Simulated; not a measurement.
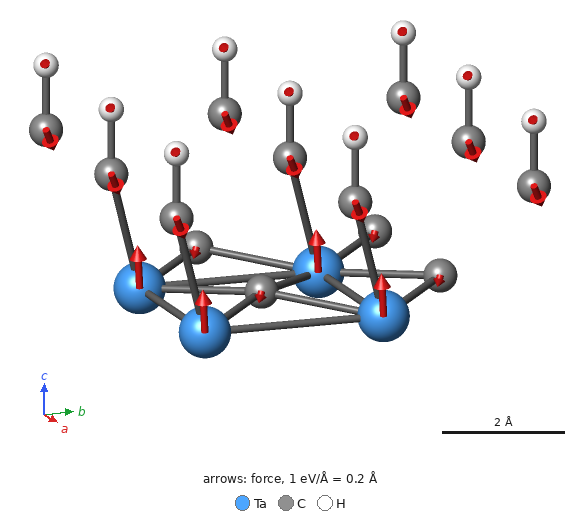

Starting geometry of a slab of composition Ta₄HC₅ (cut from the Fm-3m phase) with the computed forces as red arrows. Style: ball-and-stick. Shown: the atoms within 5.0 Å of the atom that moves most (axes of the 2 × 3 repeat of the cell, outlined in the plane, without the vacuum), slightly off an axis.

Case: CH put at a bridge C-Ta site. The slab is the (1 0 0) face of TaC with CH on it. 4 atoms are held fixed.

Method: DFT PBEsol, scalar-relativistic, plane waves, PAW. Set-up: plane-wave cutoff 420 eV; k-point mesh 9 × 9 × 1; occupations gaussian; smearing width 0.1 eV; no spin polarisation; dipole correction; atoms relaxed in a fixed cell; force threshold 0.03 eV/Å; at most 70 steps.

> Is this structure relaxed? If not, where do the atoms go?

It isn't relaxed: the largest force vector, on a Ta atom, is 3.77 eV/Å. The final displacements have little in common with the starting forces (cosine between the two patterns 0.19). The energy falls by 3.950 eV per cell of the calculation in 12 accepted moves (13 points after the start). Largest force component left free by the constraints: 3.7 eV/Å at the start, 0.017 eV/Å at the end. 1 step only repeated the SCF at the same geometry. The atom that moves furthest is the H atom (1.50 Å at 49° to the normal (−c side)). By element the largest moves are H 1.50 Å, C 1.03 Å, Ta 0.15 Å. The cell stays as it was. Near-neighbour distances that change, for instance: C–C 2.305 → 1.437 Å, C–Ta 3.315 → 2.586 Å, C–Ta 2.462 → 2.089 Å, C–Ta 2.227 → 2.149 Å. New near contacts form, among them: C–C (2.30 → 1.44 Å). Among the angles between lasting bonds that change: Ta–C–H 153.2° → 155.2°. The run may lie on a higher electronic state than the lowest, so the end point isn't shown to be the ground-state structure. The run took 4.3 min on 2 threads of Arm Neoverse V2, with other jobs on the host, peak memory 0.61 GiB.

Limits of the set-up: the periodic images lie only 3.1 Å apart, so the values are limited by the cell's size.
